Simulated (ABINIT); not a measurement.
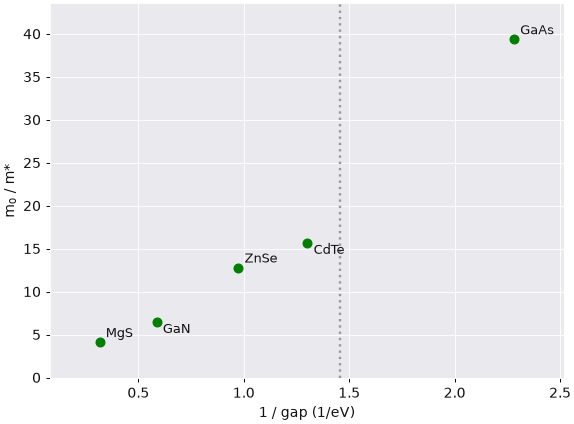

Inverse electron mass at the conduction-band bottom at Γ (harmonic mean of the principal masses, from density-functional perturbation theory in ABINIT) against the inverse direct gap on the same cell, functional and potentials, for zincblende compounds. No spin polarisation, no spin-orbit coupling; potentials: PseudoDojo NC SR LDA v0.4.1 standard, PseudoDojo NC SR PBE v0.4.1 standard and PseudoDojo NC SR PBEsol v0.4.1 standard.

| compound | functional | a (Å) | gap at Γ (eV) | m*/m0 |
| --- | --- | --- | --- | --- |
| GaAs | PBEsol | 5.654 | 0.438 | 0.0254 |
| CdTe | PBE | 6.482 | 0.768 | 0.064 |
| ZnSe | LDA | 5.668 | 1.027 | 0.078 |
| GaN | PBEsol | 4.507 | 1.705 | 0.154 |
| MgS | LDA | 5.666 | 3.166 | 0.243 |

### InP (PBE, a = 5.869 Å) has a gap of 0.687 eV (dotted line). Estimate its electron mass.

The two-band k·p rule m0/m* = 1 + Ep/Eg turns each pair into an energy Ep: GaAs 16.8, CdTe 11.3, ZnSe 12.1, GaN 9.4 and MgS 9.9 eV, with a median of 11.3 eV. Ep varies from compound to compound, so the gap fixes the mass only roughly. With the median, m*/m0 = 1/(1 + 11.3/0.687) = 0.057. The run gives 0.054 (Ep = 12.1 eV), so the estimate is 7 % high.

This Ep is only what the two-band rule gives at this level of theory; tabulated Kane energies are larger. An understated gap makes such a mass too light. Spin-orbit coupling is left out, which matters for Te, In, Se and As. InP, CdTe and ZnSe: the cell was built from a pattern and not relaxed, so its bond lengths can be off. The usual form of GaN is wurtzite. The usual form of MgS is rocksalt.

Run times: 12 timed runs behind this (inputs of 2 atoms) needed 18 s to 6 min of wall time each (median 45 s), on one thread of various Arm Neoverse and Intel Xeon processors. Among them: PBEsol single point (2 runs), 18 to 44 s each; LDA single point (2 runs), 19 to 46 s each; PBE single point (2 runs), 28 s to 2.8 min each. Launch command: `abinit run.abi > log 2>&1`. Each time covers all that its run computed. The hosts were shared with other jobs, which can slow a run.
